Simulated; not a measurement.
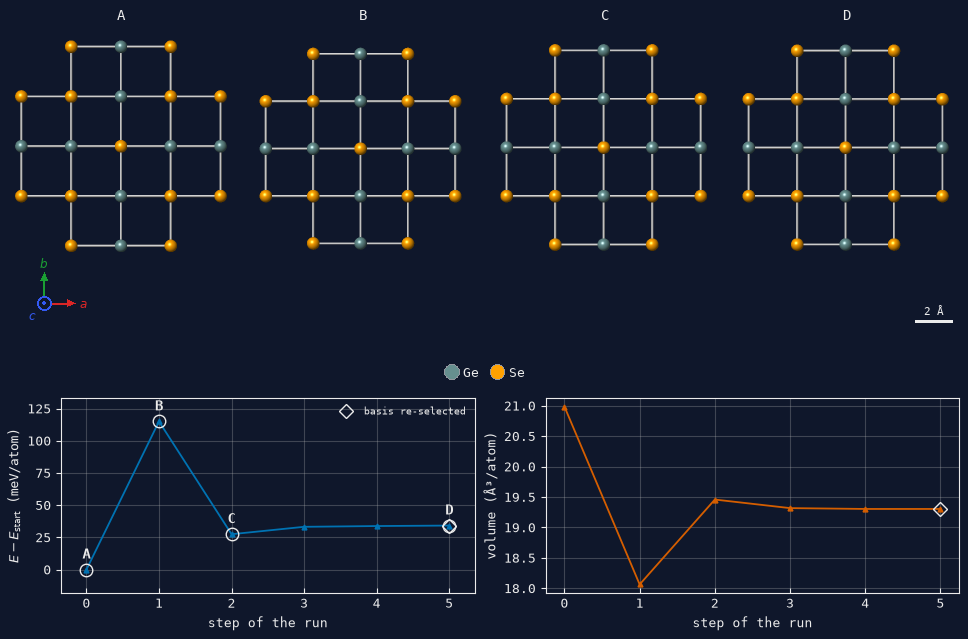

Frames of a relaxation of crystalline GeSe (set up in Fm-3m), marked on the history of the run. The picture is a ball-and-stick view of the conventional cell (4 times the calculation's cell), seen along the c axis. Lengths and directions refer to the drawn axes.

Case: relaxed at 7 GPa.

The calculation used DFT LDA, scalar-relativistic, plane waves, PAW. Settings: plane-wave cutoff 420 eV; k-point mesh 12 × 12 × 12; occupations fixed; target pressure 7 GPa; no spin polarisation; cell and atoms relaxed; force threshold 0.001 eV/Å; at most 60 steps.

**What happens along the run?**

After 4 accepted moves (5 points after the start) the energy has risen by 34.2 meV per atom. With the target pressure of 7 GPa, the enthalpy E + pV changes by −39.3 meV per atom. All forces vanish by symmetry, so only the cell relaxes. Pressure: 0.00 GPa at the start and 7.01 GPa at the end. The SCF was repeated once at an unchanged geometry on a basis and grid sized afresh for the cell, which shifted the energy by 0.4 meV per atom at most. The atoms keep their places relative to the cell (all moves are under 0.005 Å). Cell: a = b = c 5.517 → 5.365 Å (−2.7 %). Volume −8.0 %. Near-neighbour distances that change, for instance: Ge–Se 2.758 → 2.683 Å. The space group stays Fm-3m (No. 225). The run took 20 s on 1 thread of Arm Neoverse V1, with other jobs on the host, peak memory 0.35 GiB. Energy changes below include the shifts from bases selected anew. From step 0 to 1: volume −13.9 %, energy +115 meV per atom. From step 1 to 2: volume +7.7 %, energy −87.5 meV per atom. From step 2 to 5: volume −0.8 %, energy +6.7 meV per atom.

```
step  E − E(0), meV/atom  pressure, GPa  volume, Å³/atom                      note
   0                0.00           0.00           20.986                          
   1              115.03          14.43           18.064                          
   2               27.49           6.23           19.459                          
   3               33.24           6.93           19.318                          
   4               33.84           7.00           19.304                          
   5               34.21           7.01           19.304  same geometry, new basis
```
